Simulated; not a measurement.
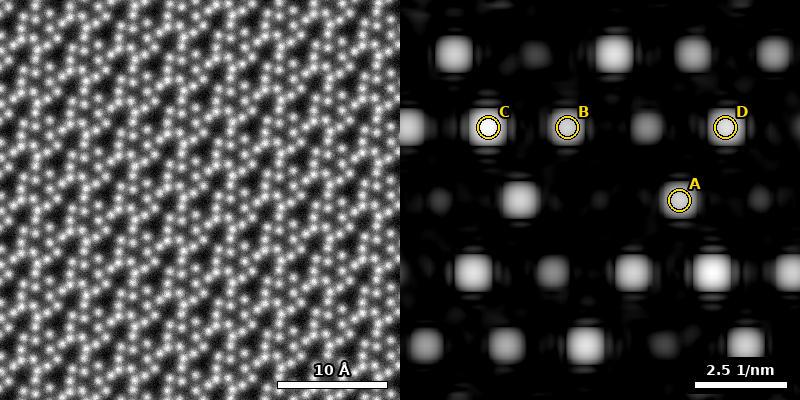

Integrated-DPC-like image of a crystal. Simulated as the projected potential of neutral atoms (B = 0.3 Å²) blurred by a 0.50 Å probe, the thin-sample limit of integrated differential phase contrast. The display is stretched by a gamma of 0.8; percentages refer to the linear signal. Shot noise was added.

The right panel is the modulus of the image's Fourier transform on a logarithmic scale.

Which lattice spacings do the marked spots stand for, and what angle do A and B enclose?

Answer. A: 4.6 Å, B: 4.6 Å, C: 2.7 Å, D: 2.5 Å; A and B enclose about 114°.

The crystal is Ge (P4_32_12, No. 96) along [111]; the spots are (0 -1 1), (1 0 -1), (1 1 -2) and (1 -2 1). Structure: the end point of a relaxation with the program, DFT, r2SCAN, plane waves (500 eV) with PAW, scalar-relativistic.

Run time: the r2SCAN relaxation behind this (12 atoms in its input) took 2.2 min on 2 threads (processor not recorded). The program was a development build.
